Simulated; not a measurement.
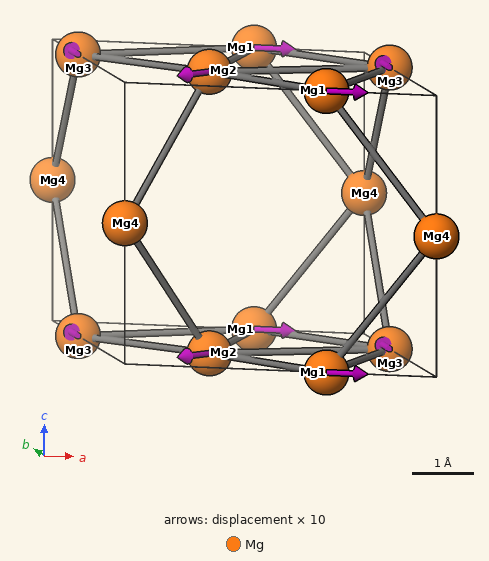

This is a relaxation of a crystal of Mg (set up in P-62m). The starting structure is drawn; purple arrows show the displacements (the part carried along by the change of the cell is left out), 10 times their true length.

The picture is a ball-and-stick view of the cell of the calculation, seen slightly off an axis.

Case: 2 of 2 Li taken out, relaxed.

Level of theory: DFT PBE, scalar-relativistic, plane waves, PAW. Settings: plane-wave cutoff 420 eV; k-point mesh 6 × 6 × 8; occupations gaussian; smearing width 0.1 eV; no spin polarisation; cell and atoms relaxed; force threshold 0.025 eV/Å; at most 70 steps.

What did the optimiser do to the structure, and how much energy did it gain?

The largest moves relative to the cell, 0.075 Å, are those of Mg1, Mg2 and Mg3. Mg1 goes along +a. The volume changes by +2.2 %, with a = b 5.424 → 5.284 Å (−2.6 %), c 4.727 → 5.090 Å (+7.7 %). Some distances before and after: Mg1–Mg2 3.319 → 3.103 Å, Mg1–Mg4 3.043 → 3.112 Å, Mg1–Mg2 (another image) 3.043 → 3.025 Å. Among the angles between lasting bonds that change: Mg1–Mg4–Mg1 101.9° → 109.7°, Mg1–Mg4–Mg2 66.1° → 59.8°, Mg1–Mg4–Mg2 143.3° → 146.5°. The space group stays P-62m (No. 189). The energy falls by 3.2 meV per atom in 5 accepted moves (7 points after the start). Largest force component: 0.015 eV/Å at the start, 0.0026 eV/Å at the end. The pressure goes from −0.13 to 0.00 GPa. The line search rejected the trial step at point 5 of the run, counted from 0. At 1 point the geometry stayed and the basis and grid were re-selected for the new cell (energy shift of less than 0.05 meV per atom at most each time). Cost: 20 s on 2 threads of Intel(R) Xeon(R) Platinum 8488C (Sapphire Rapids), on a shared host, peak memory 0.46 GiB.
